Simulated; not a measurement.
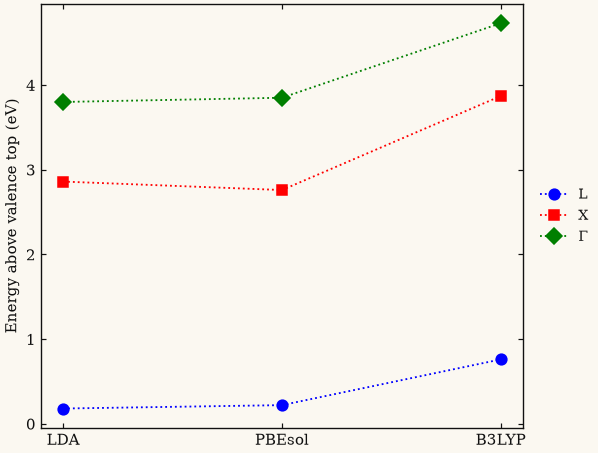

Lowest conduction level at each named k point, counted from the valence-band top at L, by several methods on one cell of rocksalt GeSe, space group Fm-3m, 2 atoms in the primitive cell; cubic a = 5.617 Å. All runs are with spin-orbit coupling and carry no moments. The cell is at −4 GPa in LDA+SOC. In some of the methods the smallest gap lies off these points.

**Does B3LYP shift these levels rigidly from LDA?**

The shifts are +0.58 eV at L, +1.01 eV at X and +0.93 eV at Γ: a spread of 0.43 eV on a mean of 0.84 eV, so one shift doesn't describe them.

**How do the methods rank at L?**

From low to high: LDA 0.18, PBEsol 0.22, B3LYP 0.76 eV.

**Do the methods agree on which of these conduction levels is lowest?**

Yes: all put it at L.

```
method  program  L (eV)  X (eV)  Γ (eV)
   LDA  unnamed    0.18    2.86    3.80
PBEsol  unnamed    0.22    2.76    3.85
 B3LYP  unnamed    0.76    3.87    4.73
```

Settings. LDA: built-in PAW, 6×6×6 k mesh, 420 eV cutoff, Fermi-Dirac smearing of 0.05 eV. PBEsol: built-in PAW, 6×6×6 k mesh, 420 eV cutoff, Fermi-Dirac smearing of 0.05 eV. B3LYP: B3LYP with D3(BJ) dispersion, built-in PAW, 4×4×4 k mesh, 420 eV cutoff, Fermi-Dirac smearing of 0.02 eV.

These are three of the 5 methods that were run on this cell. The PAW data sets were made with another functional. The usual form of GeSe is layered orthorhombic. LDA, GGA and most meta-GGA functionals understate gaps. B3LYP: the k mesh is coarse, so the values aren't converged, least of all with exact exchange. Over all k points computed the smallest gap is 0.10 eV in LDA and 0.11 eV in PBEsol.

Time and hardware: 3 timed runs behind this (inputs of 2 atoms) needed 5.6 to 51 s of wall time each, on 2 threads of Intel Xeon 6975P-C (Granite Rapids). For example: LDA band structure with spin-orbit coupling, 5.6 s; PBEsol band structure with spin-orbit coupling, 9.1 s. Launch command: `dft run input.yaml --threads 2 --pin off --max-ram 5632MiB --backend cpu --events-out ev --progress --plain --runs-dir out`. This isn't a like-for-like benchmark. The hosts were shared, so the times are rough. The program was a development build.
